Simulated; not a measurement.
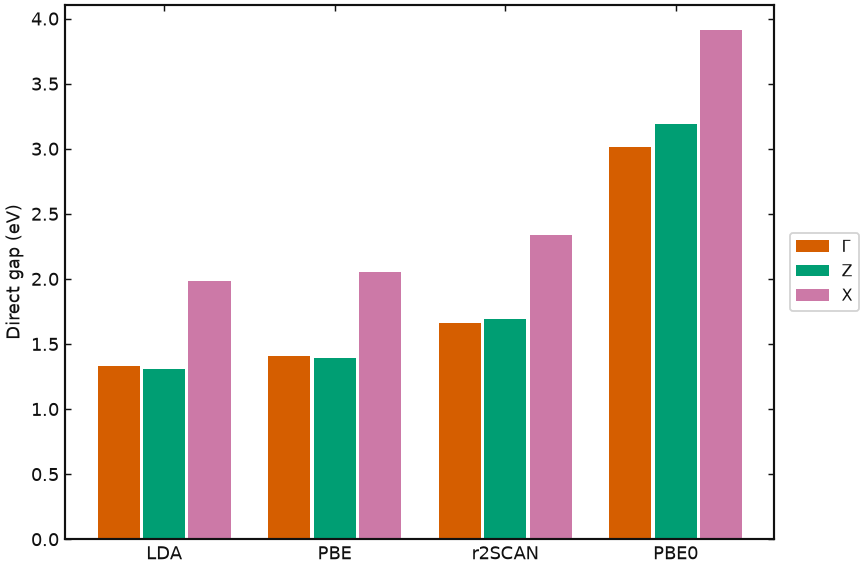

Direct gap at each named k point, by several methods on one cell of LaTiNO2, space group I2_12_12_1, 10 atoms in the primitive cell, relaxed with r2SCAN; a = 5.56 Å, b = 5.56 Å, c = 5.56 Å, α = 119.37°, β = 119.19°, γ = 91.25°. All runs are without spin-orbit coupling and carry no moments. In reduced coordinates of the cell that was run, Z is (0.5, 0.5, −0.5) and X is (−0.38, 0.38, 0.38). In some of the methods the smallest gap is indirect or lies off these points.

```csv
method,program,Γ (eV),Z (eV),X (eV)
LDA,unnamed code,1.33,1.31,1.98
PBE,unnamed code,1.41,1.39,2.05
r2SCAN,unnamed code,1.66,1.69,2.34
PBE0,unnamed code,3.01,3.19,3.91
```

Question: One method is left out: dielectric-dependent PBE0. Predict its row. It was run as: dielectric-dependent PBE0, built-in PAW set, 4×4×4 k mesh, 420 eV cutoff, fixed occupations.

Answer: Exact exchange opens the gap over the semilocal values shown, the highest of which is 1.66 eV (r2SCAN) at Γ. dielectric-dependent PBE0 gives 2.11 eV at Γ, 2.20 eV at Z and 2.89 eV at X, which is +0.70 eV from PBE at Γ.

Question: Does dielectric-dependent PBE0 open these direct gaps by one amount over PBE?

Answer: The shifts are +0.70 eV at Γ, +0.81 eV at Z and +0.84 eV at X, and at points that aren't plotted +0.92 eV (T), +0.82 eV (R), +0.97 eV (S), +0.96 eV (W) and +0.87 eV (Y): over the named points that both runs hold, a spread of 0.27 eV on a mean of 0.86 eV, so one shift describes them only roughly.

Question: How do the methods rank at Γ?

Answer: From low to high: LDA 1.33, PBE 1.41, r2SCAN 1.66, dielectric-dependent PBE0 2.11, PBE0 3.01 eV.

Settings. LDA: built-in PAW set, 6×6×6 k mesh, 420 eV cutoff, fixed occupations. PBE: built-in PAW set, 6×6×6 k mesh, 420 eV cutoff, Fermi-Dirac smearing of 0.02 eV. r2SCAN: built-in PAW set, 6×6×6 k mesh, 500 eV cutoff, fixed occupations. PBE0: built-in PAW set, 4×4×4 k mesh, 420 eV cutoff, fixed occupations.

These are five of the 6 methods that were run on this cell. The cell comes from a database of computed structures, and whether it is the stable form of this composition wasn't checked. LDA, r2SCAN, dielectric-dependent PBE0 and PBE0: the PAW data sets were made with another functional. LDA, PBE and r2SCAN: semilocal functionals put the empty 4f levels of La too low. LDA, GGA and most meta-GGA functionals understate gaps. dielectric-dependent PBE0 and PBE0: the k mesh is thin for exact exchange. Over all k points computed the smallest gap is 1.24 eV in LDA, 1.32 eV in PBE, 1.60 eV in r2SCAN and 2.07 eV in dielectric-dependent PBE0. In reduced coordinates of the cell that was run, T is (0, 0, 0.5), R is (0, 0.5, 0), S is (0.5, 0, 0), W is (0.25, 0.25, 0.25) and Y is (0.381, −0.381, 0.381).

Timing: 5 timed runs behind this (inputs of 10 atoms) needed 17 s to 6.1 min of wall time each (median 26 s), on 2 threads of AMD EPYC 7R13 (Zen 3), plus one NVIDIA H100 GPU for 2 of the runs. Among them: LDA single point, 17 s on 2 threads; PBE band structure, 23 s on 2 threads; r2SCAN single point, 26 s on 2 threads; PBE0 single point, 2 min on one NVIDIA H100 GPU, with 2 threads. This isn't a like-for-like benchmark. The hosts were shared, and the program was a development build.
